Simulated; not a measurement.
## Two runs on NiSi

System: NiSi (8 atoms in the cell).
Method of the first run: DFT PBE, scalar-relativistic, plane waves, PAW, no spin polarisation.

The structure derives from an entry of the Crystallography Open Database. Text and figures count atoms from 1; the logs count them from 0 in places.

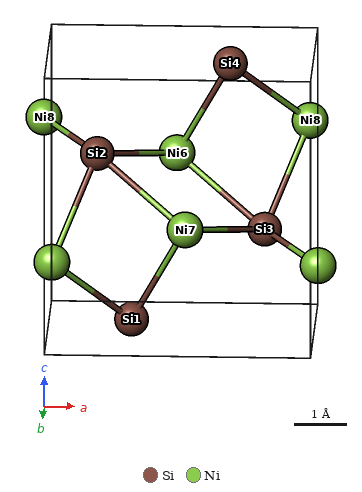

**Figure 1.** The input geometry (ball-and-stick view of the cell of the calculation, seen at an oblique angle; atoms are numbered from 1 in the order of the input). An atom can appear more than once, as a periodic image. Near neighbours in the periodic cell (some may lie outside the picture): Si has 6 Ni at 2.29 to 2.41 Å; Ni has 6 Si at 2.29 to 2.41 Å.

### The input, the first run
```yaml
crystal:
  lattice:
    - [5.1540864066, 0.0, 0.0]
    - [0.0, 3.3923674503, 0.0]
    - [0.0, 0.0, 5.619713966]
  atoms:
    - { symbol: Si, position: [0.3212470392, 0.75, 0.084078131] }
    - { symbol: Si, position: [0.1787529608, 0.25, 0.584078131] }
    - { symbol: Si, position: [0.8212470392, 0.75, 0.415921869] }
    - { symbol: Si, position: [0.6787529608, 0.25, 0.915921869] }
    - { symbol: Ni, position: [0.0082175761, 0.25, 0.1884869335] }
    - { symbol: Ni, position: [0.4917824239, 0.75, 0.6884869335] }
    - { symbol: Ni, position: [0.5082175761, 0.25, 0.3115130665] }
    - { symbol: Ni, position: [0.9917824239, 0.75, 0.8115130665] }
basis:
  ecutwfc: 420
kpoints:
  mp_grid: { grid: [8, 12, 8] }
hamiltonian:
  xc: pbe
scf:
  occupations: { method: gaussian, width: 0.15 }
output:
  forces: true
  stress: true
  eigenvalues: true
```

Command:
```bash
dft run input.yaml --threads 2 --pin off --max-ram 5120MiB --backend cpu --events-out ev --progress --plain --runs-dir out
```

Hardware: 2 threads of Arm Neoverse V2, 24 GiB of memory available, shared host.

### Output, shortened to warnings, some set-up lines, iterations and results (the first run)
```
Basis set: ecut = 420 eV, 1925 PW (Γ), exchange–correlation on 72×48×80 points (8 copies of the dense FFT grid, shifted against one another)
Symmetry: 8 space group operations
k-points: 175 of 768
Initial density: superposition of atomic densities (neutral atoms: chi_scale 0, normalization atom), corrected by the library's trained network
[...]
SCF iter   1: F=—  HF=-25906.163035 eV  |F-HF|=—  |Δ(HF+E_count)|=         —  Δρ=3.33e-3  dr2=2.57e-3  ethr=1.77e-3  ⟨swp⟩=7.1  Hψ=35797  notcnv=0
SCF iter   2: F=—  HF=-25906.163272 eV  |F-HF|=—  |Δ(HF+E_count)|=   2.38e-4  Δρ=1.95e-3  dr2=1.38e-3  ethr=2.92e-6  ⟨swp⟩=2.0  Hψ=18229  notcnv=0
SCF iter   3: F=—  HF=-25906.163423 eV  |F-HF|=—  |Δ(HF+E_count)|=   1.51e-4  Δρ=7.76e-4  dr2=3.28e-4  ethr=1.57e-6  ⟨swp⟩=2.0  Hψ=12330  notcnv=0
SCF iter   4: F=—  HF=-25906.163379 eV  |F-HF|=—  |Δ(HF+E_count)|=   4.44e-5  Δρ=2.44e-4  dr2=3.95e-5  ethr=3.73e-7  ⟨swp⟩=2.1  Hψ=11722  notcnv=0
SCF iter   5: F=—  HF=-25906.163374 eV  |F-HF|=—  |Δ(HF+E_count)|=   4.97e-6  Δρ=6.31e-5  dr2=3.58e-6  ethr=4.49e-8  ⟨swp⟩=2.3  Hψ=13722  notcnv=0
SCF iter   6: F=-25906.163373 eV  HF=-25906.163373 eV  |F-HF|=3.76e-9  |Δ(HF+E_count)|=   5.82e-7  Δρ=9.39e-6  dr2=7.27e-8  ethr=1.14e-10  ⟨swp⟩=8.6  Hψ=45675  notcnv=0
SCF 1 converged in 6 iterations: F = -25906.163373 eV  dr2 = 7.27e-8
SCF converged after 6 iterations
Free energy (F): -25906.163373 eV
Harris-Foulkes:  -25906.163373 eV  (|F-HF|=3.76e-9)
Internal energy: -25906.142194 eV  (E = F + TS)
E sigma→0 (E₀):  -25906.152784 eV
Entropy (-TS):   -0.021179 eV (-2.647 meV/atom)
Fermi energy:    14.456234 eV
--- Per-component energies (eV) ---
  E_band       = -1322.811265
  E_kinetic    = 1308.051203
  E_local      = -17927.997310  (includes V_loc(G=0)·N_el)
  E_nonlocal   = 2636.290129
  E_hartree    = 7703.369555
  E_xc         = -568.383467
  E_vxc        = -635.903103  (∫ρ·V_xc dr)
  E_paw        = -8568.552259  (= ΣΔE_a)
  E_vpaw       = -2110.011763  (= ΣTr[D̂ρ^β])
  E_aug_tail   = 0.002164  (compensation charges beyond the density's cutoff)
  E_ewald      = -10488.922209
  E_smearing   = -0.021179  (= −TS)
  E_closure    = 0.000000  (closes the sum)
  Σ components = -25906.163373   (vs F -25906.163373, Δ=0.00e0)
--- Forces (eV/Å), atoms counted from 1 ---
  atom   1  Si    -0.00700664     0.00000000     0.03752824
  atom   2  Si     0.00700664    -0.00000000     0.03752824
  atom   3  Si    -0.00700664     0.00000000    -0.03752824
  atom   4  Si     0.00700664     0.00000000    -0.03752824
  atom   5  Ni     0.00165685     0.00000000     0.02194121
  atom   6  Ni    -0.00165685     0.00000000     0.02194121
  atom   7  Ni     0.00165685    -0.00000000    -0.02194121
  atom   8  Ni    -0.00165685     0.00000000    -0.02194121
  max |Σ_I F_I| component: 3.47e-18 eV/Å
--- Stress (GPa, compression-positive) ---
       -0.616244      -0.000000       0.000000
       -0.000000      -1.258540      -0.000000
        0.000000      -0.000000      -0.659776
  P = ⅓ Tr σ = -0.8449 GPa (-8.449 kbar)
```

For the second run the input was changed thus:
```diff
+  dispersion: d3bj
+  mixing: { algorithm: anderson, beta: 0.3 }
```

Predict how the results change.

The total energies belong to different models, so their difference says nothing on which is more stable or more accurate. The pressure goes from −0.84 to −6.42 GPa. The dispersion correction adds attraction between all atoms, which pulls the cell inwards and lowers the pressure. The SCF takes 9 iterations against 6.

### Output, shortened to warnings, some set-up lines, iterations and results (the second run)
```
Basis set: ecut = 420 eV, 1925 PW (Γ), exchange–correlation on 72×48×80 points (8 copies of the dense FFT grid, shifted against one another)
Symmetry: 8 space group operations
k-points: 175 of 768
Initial density: superposition of atomic densities (neutral atoms: chi_scale 0, normalization atom), corrected by the library's trained network
[...]
SCF iter   1: F=—  HF=-25909.849121 eV  |F-HF|=—  |Δ(HF+E_count)|=         —  Δρ=3.33e-3  dr2=2.57e-3  ethr=1.77e-3  ⟨swp⟩=7.1  Hψ=35797  notcnv=0
SCF iter   2: F=—  HF=-25909.849252 eV  |F-HF|=—  |Δ(HF+E_count)|=   1.31e-4  Δρ=2.50e-3  dr2=1.87e-3  ethr=2.92e-6  ⟨swp⟩=2.0  Hψ=18192  notcnv=0  κ⁻¹=1.0e0(r=1)
SCF iter   3: F=—  HF=-25909.849364 eV  |F-HF|=—  |Δ(HF+E_count)|=   1.12e-4  Δρ=1.54e-3  dr2=7.57e-4  ethr=2.12e-6  ⟨swp⟩=2.3  Hψ=12000  notcnv=0  κ⁻¹=1.2e-1(r=2)
SCF iter   4: F=—  HF=-25909.849529 eV  |F-HF|=—  |Δ(HF+E_count)|=   1.65e-4  Δρ=9.62e-4  dr2=5.70e-4  ethr=8.60e-7  ⟨swp⟩=2.2  Hψ=13719  notcnv=0  κ⁻¹=1.4e-3(r=3)
SCF iter   5: F=—  HF=-25909.849469 eV  |F-HF|=—  |Δ(HF+E_count)|=   5.97e-5  Δρ=3.06e-4  dr2=3.69e-5  ethr=6.47e-7  ⟨swp⟩=2.0  Hψ=12180  notcnv=0  κ⁻¹=8.2e-5(r=4)
SCF iter   6: F=—  HF=-25909.849459 eV  |F-HF|=—  |Δ(HF+E_count)|=   1.00e-5  Δρ=6.95e-5  dr2=1.32e-6  ethr=4.19e-8  ⟨swp⟩=2.0  Hψ=13024  notcnv=0  κ⁻¹=1.2e-6(r=5)
SCF iter   7: F=—  HF=-25909.849460 eV  |F-HF|=—  |Δ(HF+E_count)|=   6.91e-7  Δρ=8.90e-5  dr2=4.83e-6  ethr=1.50e-9  ⟨swp⟩=2.0  Hψ=16502  notcnv=0  κ⁻¹=2.5e-7(r=6)
SCF iter   8: F=—  HF=-25909.849460 eV  |F-HF|=—  |Δ(HF+E_count)|=   3.92e-7  Δρ=2.00e-5  dr2=2.53e-7  ethr=1.50e-9  ⟨swp⟩=2.2  Hψ=13910  notcnv=0  κ⁻¹=1.8e-7(r=7)
SCF iter   9: F=-25909.849460 eV  HF=-25909.849460 eV  |F-HF|=2.64e-9  |Δ(HF+E_count)|=   3.16e-8  Δρ=3.21e-6  dr2=7.56e-9  ethr=1.14e-10  ⟨swp⟩=8.6  Hψ=38758  notcnv=0
SCF 1 converged in 9 iterations: F = -25909.849460 eV  dr2 = 7.56e-9
SCF converged after 9 iterations
Stability not checked: this state was not tested for a lower state beside it, because the mixer in use, unlike msr1, does not test its closes by its own steps (another_mixer; see scf.mixing.algorithm and scf.lower_state_search)
Free energy (F): -25909.849460 eV
Harris-Foulkes:  -25909.849460 eV  (|F-HF|=2.64e-9)
Internal energy: -25909.828280 eV  (E = F + TS)
E sigma→0 (E₀):  -25909.838870 eV
Entropy (-TS):   -0.021179 eV (-2.647 meV/atom)
Fermi energy:    14.456280 eV
--- Per-component energies (eV) ---
  E_band       = -1322.807905
  E_kinetic    = 1308.051920
  E_local      = -17927.972536  (includes V_loc(G=0)·N_el)
  E_nonlocal   = 2636.281547
  E_hartree    = 7703.349340
  E_xc         = -568.384323
  E_vxc        = -635.904241  (∫ρ·V_xc dr)
  E_paw        = -8568.548097  (= ΣΔE_a)
  E_vpaw       = -2109.978084  (= ΣTr[D̂ρ^β])
  E_aug_tail   = 0.002164  (compensation charges beyond the density's cutoff)
  E_ewald      = -10488.922209
  E_disp       = -3.686086  (pairwise vdW)
  E_smearing   = -0.021179  (= −TS)
  E_closure    = 0.000000  (closes the sum)
  Σ components = -25909.849460   (vs F -25909.849460, Δ=0.00e0)
--- Forces (eV/Å), atoms counted from 1 ---
  atom   1  Si    -0.00580049     0.00000000     0.03301570
  atom   2  Si     0.00580049    -0.00000000     0.03301570
  atom   3  Si    -0.00580049     0.00000000    -0.03301570
  atom   4  Si     0.00580049    -0.00000000    -0.03301570
  atom   5  Ni    -0.00491818     0.00000000     0.04405675
  atom   6  Ni     0.00491818     0.00000000     0.04405675
  atom   7  Ni    -0.00491818    -0.00000000    -0.04405675
  atom   8  Ni     0.00491818     0.00000000    -0.04405675
  max |Σ_I F_I| component: 6.94e-18 eV/Å
--- Stress (GPa, compression-positive) ---
       -6.115698      -0.000000       0.000000
       -0.000000      -6.922506      -0.000000
        0.000000      -0.000000      -6.228560
  P = ⅓ Tr σ = -6.4223 GPa (-64.223 kbar)
```

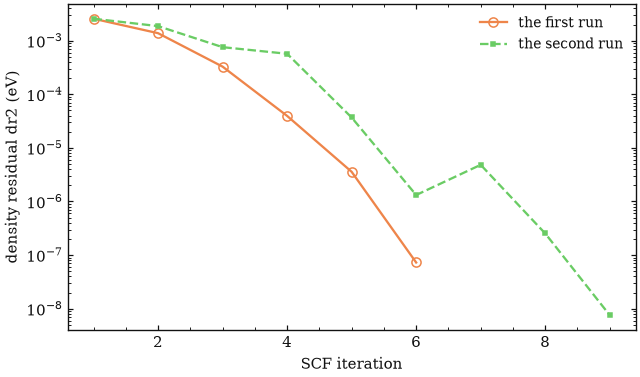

**Figure 2.** Convergence of the two runs: density residual dr2 against the SCF iteration. The first run takes 6 iterations in all, and the second run takes 9.

### The two runs side by side

| quantity | the first run | the second run |
| --- | --- | --- |
| outcome | converged | converged |
| free energy per atom (eV) | −3238.2704 | −3238.7312 |
| energy per atom, smearing taken to zero (eV) | −3238.2691 | −3238.7299 |
| gap on the mesh (eV) | 0.00 | 0.00 |
| pressure (GPa) | −0.84 | −6.42 |
| largest force (eV/Å) | 0.038 | 0.044 |
| SCF iterations | 6 | 9 |
| irreducible k-points | 175 | 175 |
| plane waves at Γ | 1925 | 1925 |
| wall time (shared host) | 20 s | 23 s |

For both runs: The run has no spin polarisation, so a magnetic state may lie lower. For the second run: The cell is under a tension of 6.4 GPa at this level, so it is not at its volume of zero pressure.
